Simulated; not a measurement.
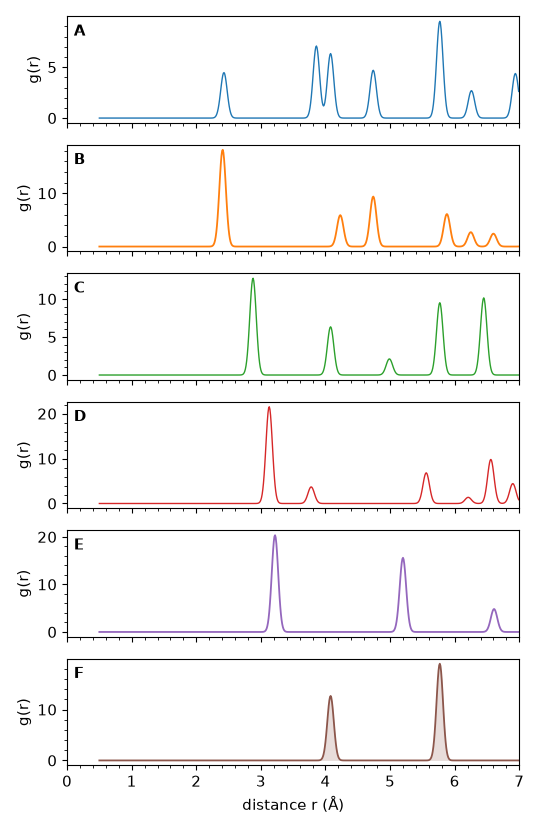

Partial pair correlation functions g(r) computed from the static structure of YSi2Ir2, each distance broadened by a Gaussian of σ = 0.05 Å. Basis of the simulation: coordinates from a relaxation with the program, DFT PBE, scalar-relativistic, plane waves, PAW.

```cif
data_structure
_symmetry_space_group_name_H-M 'I4/mmm'
_symmetry_Int_Tables_number 139
_cell_length_a 4.0782
_cell_length_b 4.0782
_cell_length_c 9.9870
_cell_angle_alpha 90.000
_cell_angle_beta 90.000
_cell_angle_gamma 90.000
_cell_volume 166.10
loop_
_atom_site_label
_atom_site_type_symbol
_atom_site_symmetry_multiplicity
_atom_site_Wyckoff_symbol
_atom_site_fract_x
_atom_site_fract_y
_atom_site_fract_z
_atom_site_occupancy
Y1 Y 2 a 0.00000 0.00000 0.00000 1
Si1 Si 4 e 0.00000 0.00000 0.37858 1
Ir1 Ir 4 d 0.00000 0.50000 0.25000 1
```

Q: The panels are unlabelled. Name the pair for each.

A: panel A is Si–Si (first distance 2.43 Å); panel B is Si–Ir (first distance 2.41 Å); panel C is Ir–Ir (first distance 2.88 Å); panel D is Y–Si (first distance 3.13 Å); panel E is Y–Ir (first distance 3.22 Å); panel F is Y–Y (first distance 4.08 Å).

Q: Give the first two coordination shells of each pair (distances closer than 0.12 Å counted as one shell; neighbours averaged over all atoms of the first element).

A:
| pair | first shell (Å) | neighbours in it | second shell (Å) | neighbours in the second |
| --- | --- | --- | --- | --- |
| Si–Si | 2.43 | 1 Si per Si | 3.86 | 4 |
| Si–Ir | 2.41 | 4 Ir per Si | 4.23 | 4 |
| Ir–Ir | 2.88 | 4 Ir per Ir | 4.08 | 4 |
| Y–Si | 3.13 | 8 Si per Y | 3.78 | 2 |
| Y–Ir | 3.22 | 8 Ir per Y | 5.20 | 16 |
| Y–Y | 4.08 | 4 Y per Y | 5.77 | 12 |

Run time: a run of the PBE cell relaxation behind this (5 atoms in its input) took 1.9 min (wall time) on one thread of Arm Neoverse V1. The command was `dft run input.yaml --threads 1 --pin off --max-ram 2560MiB --backend cpu --events-out ev --progress --plain --runs-dir out`. The host was shared, so the time is rough. The program was a development build.
